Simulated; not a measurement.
System: C, space group R-3m (No. 166).

Starting cell:
```xyz
2
Lattice="2.1347 -1.2325 -0.0110 2.1347 1.2325 -0.0110 -1.4019 0.0000 3.3805" Properties=species:S:1:pos:R:3 pbc="T T T"
C     3.5578    0.0000   -0.0179
C    -0.6903    0.0000    3.3765
```

Calculation: mode Grüneisen parameters, minus d ln(frequency) over d ln(volume), from cells at 0.98 and 1.02 times the rest volume with shape and atoms relaxed, modes matched by rank; plane waves with PAW datasets, Γ-centred k mesh. Level: PBE with D3(BJ), no spin polarisation.

wave cutoff 420 eV; k mesh 14×14×8; occupations fixed; phonon method linear response; q mesh 1×1×1.

Predict the mode Grüneisen parameters against frequency.

They run from −0.06 to 0.07; 1 of the 3 modes have negative values and soften under compression.

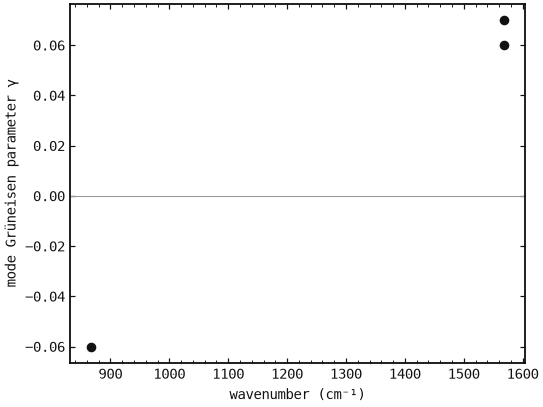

Caveats: a crossing between the sampled k points may be missed; response not fully shown to be converged on the k mesh.

Time and hardware: 5 of the runs behind this needed 20 s to 2.3 min of wall time each (median 32 s), on one thread of Arm Neoverse V1 or Intel Xeon Platinum 8259CL (Skylake/Cascade Lake). The hosts were shared, so the times are rough. The program was a development build.
